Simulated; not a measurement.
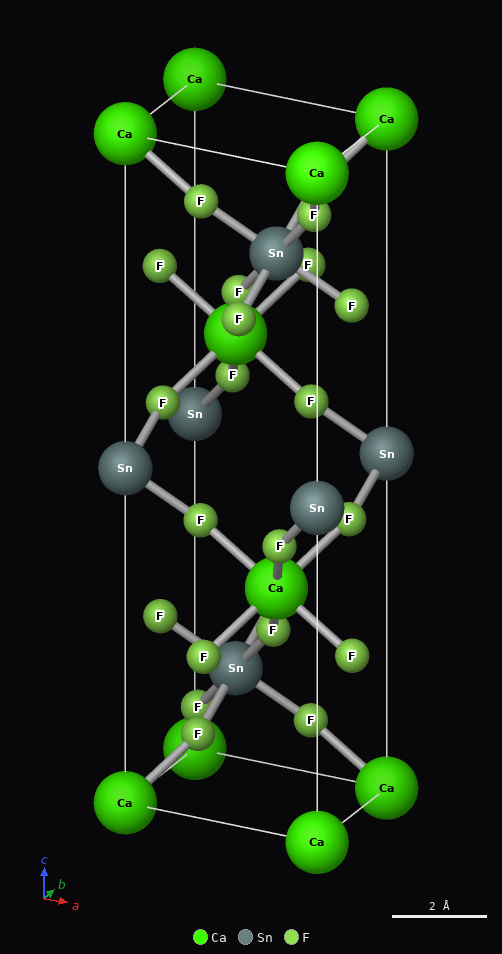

Figure: ball-and-stick view slightly off an axis. Atoms at the boundary of the conventional unit cell (the box) are drawn once for each face, edge or corner they touch.

Cell parameters: a = 5.80 Å, b = 5.80 Å, c = 14.65 Å, α = 90.00°, β = 90.00°, γ = 120.00°.

The composition is CaSnF6.

Give the crystal system and centring.

Answer. Rhombohedral (trigonal R) lattice; the crystal system is trigonal.

How many neighbours does F have, and of what kind?

Answer. Each F has one Ca and one Sn in a bent arrangement (about 2.3 Å to Ca, 2.0 Å to Sn).

What is the coordination of Sn?

Answer. Six F in an octahedral arrangement at about 2.0 Å.

Does the bonding give isolated units, chains, sheets or a framework?

Answer. With all bonds counted the structure is a three-dimensional framework. Leaving out the bonds to Ca, what remains is separate SnF6 groups.

Provenance: a structure listed in the Materials Project. Earlier steps of the study may have refined or changed the cell and positions. It went into a calculation with the program.

Timing: the PBEsol single point behind this (16 atoms in its input) needed 2.2 s (wall time) on 4 threads of Intel Xeon Platinum 8259CL (Skylake/Cascade Lake), with a peak memory of 0.59 GiB. The host was shared, and the program was a development build.
